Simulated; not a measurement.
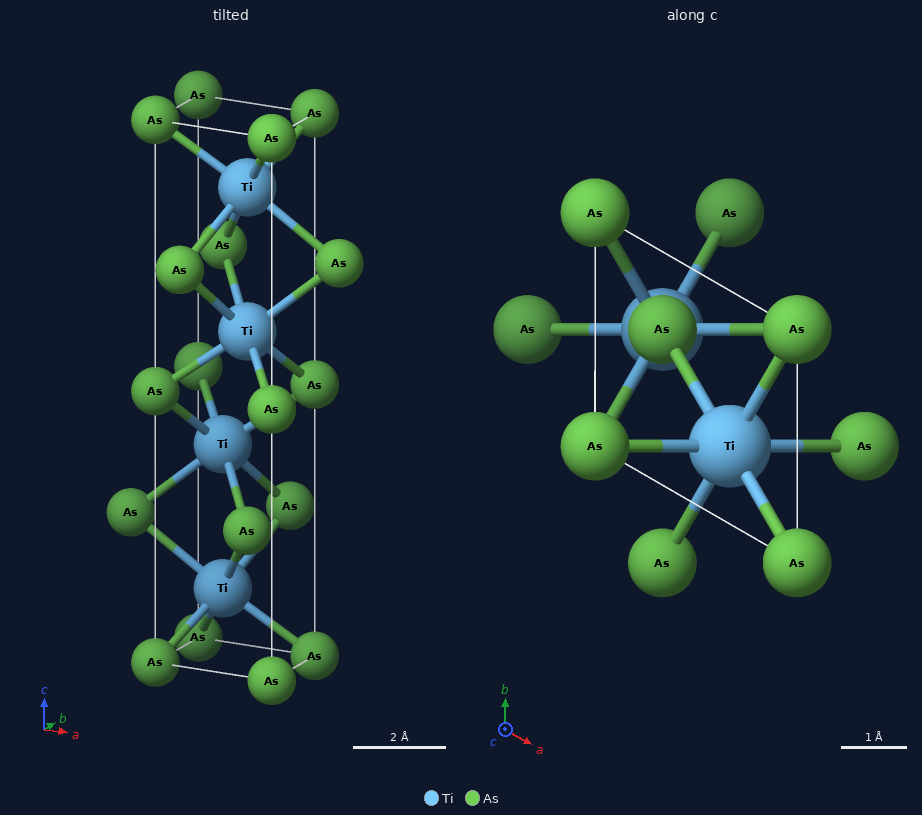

View slightly off an axis and along the c axis, drawn as a ball-and-stick model. The frame is the conventional unit cell; atoms at its boundary are shown with their periodic copies. A few atoms beyond the faces are included.

Lattice: a = 3.59 Å, b = 3.59 Å, c = 11.96 Å, α = 90.00°, β = 90.00°, γ = 120.00°.

The composition is TiAs.

> What is the Hermann-Mauguin symbol of the space group?

P6_3/mmc (No. 194), with Ti on 4f, As on 2a and As on 2d.

> What is the coordination of Ti?

Six As in an octahedral arrangement at about 2.5 to 2.6 Å. Some metal-metal contacts may not be counted.

> Is the bonded network molecular, chain-like, layered or three-dimensional?

The bonds build a three-dimensional framework.

The structure was taken from a structure listed in the Materials Project. The geometry comes from a coarse first relaxation with the program, DFT PBE+D3(BJ), scalar-relativistic, plane waves, PAW.

Run time: the PBE+D3(BJ) cell relaxation behind this (8 atoms in its input) took 35 s of wall time on one thread of Arm Neoverse V1, with a peak memory of 0.44 GiB. The host was shared, so the time is rough. The program was a development build.
